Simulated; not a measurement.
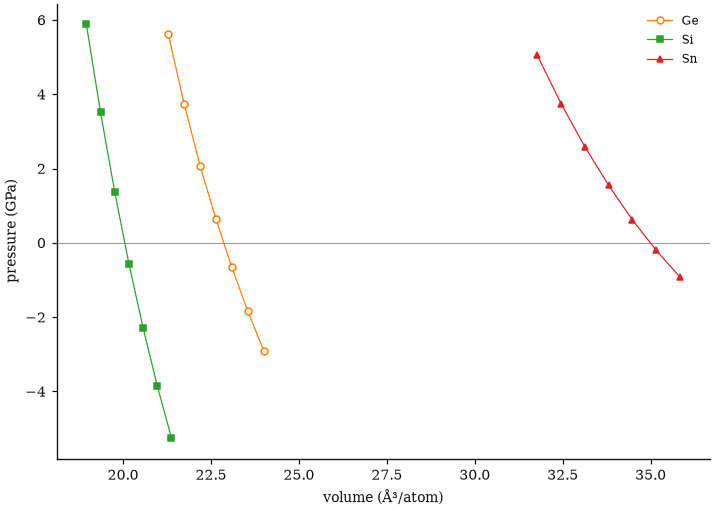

The picture above shows the pressure against volume, with one curve for each element, for Ge, Si and Sn (all in space group Fd-3m (No. 227)).

Computed with an electronic-structure code: all-electron LAPW DFT, no spin polarisation; energies at scaled volumes of the given cell, shape and fractions fixed, counted from the fit's minimum, third-order Birch-Murnaghan fit. Level: PBEsol.

occupations Fermi–Dirac; smearing width 0.05 eV; potentials all electron LAPW, scalar relativistic.

Settings that differ: Ge: k mesh 8×8×8; Si: k mesh 8×8×8; Sn: k mesh 7×7×7.

Question: Order the curves by fitted equilibrium volume, smallest first.

Answer: Si 20.042, Ge 22.852, Sn 34.985 Å³/atom.

Question: Order the curves by fitted bulk modulus, smallest first.

Answer: Sn 41.3, Ge 66.1, Si 93.6 GPa.

Question: For Ge: how does the pressure vary with volume?

Answer: It falls from 5.63 GPa at volume 21.28 Å³/atom to −2.90 GPa at 24.00 Å³/atom, and changes sign near 22.86 Å³/atom.

Timing: 3 timed runs behind this (PBEsol equation of state; inputs of 2 atoms) took 56 to 78 s of wall time each, on one thread of various Arm Neoverse and Intel Xeon processors. The hosts were shared, and the program was a development build.
